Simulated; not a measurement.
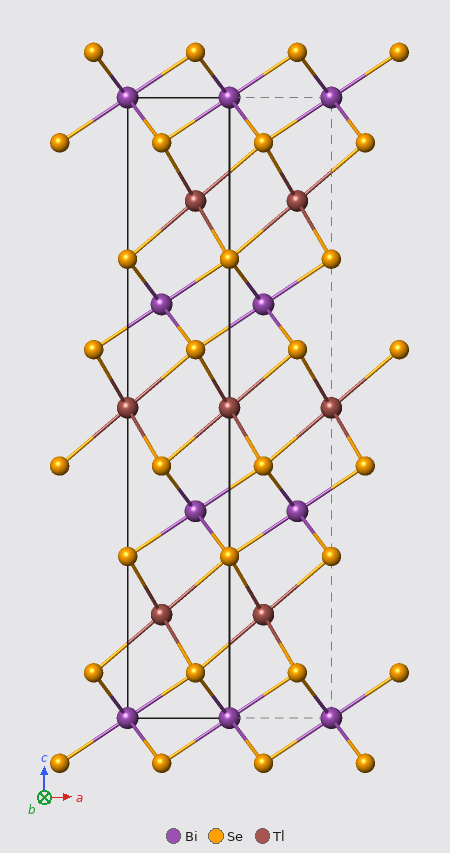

This ball-and-stick model is shown along the b axis. One drawn cell (a repeat of the simulation cell) is drawn solid; the view covers 2×2×1 cells. Some atoms of the next cells are drawn as well.

The lattice constants are a = 4.28 Å, b = 4.26 Å, c = 22.56 Å, α = 90.00°, β = 90.00°, γ = 120.20°.

The bonds drawn are Bi–Se up to 3.48 Å, Se–Tl up to 3.44 Å (cut-off distances).

The composition is TlBiSe2.

Give the coordination environment of Tl.

Answer. Six Se in a distorted octahedral arrangement at about 3.2 Å.

Describe the coordination of Se.

Answer. Three Bi and three Tl in a distorted octahedral arrangement (about 3.0 Å to Bi, 3.2 Å to Tl).

What extended units do the bonds make?

Answer. The bonds build a three-dimensional framework.

What is the undistorted parent?

Answer. Strictly the space group is C2/m (No. 12, within 0.01 Å). It is a distorted form of a rhombohedral (trigonal R) structure, space group R-3m (No. 166) within 0.25 Å: α-NaFeO₂ type.

The structure comes from a structure listed in the Materials Project. The cell was then strained or its atoms displaced on purpose. It was set up as input for a calculation with the program.

Time and hardware: the HSE06 single point behind this (4 atoms in its input) was stopped at its time limit after 7.7 min of wall time on 4 threads of Arm Neoverse V1, with a peak memory of 3.9 GiB. The command was `dft run input.yaml --threads 4 --pin off --max-ram 4608MiB --backend cpu --events-out ev --progress --plain --runs-dir out`. The host was shared with other jobs. The program was a development build.
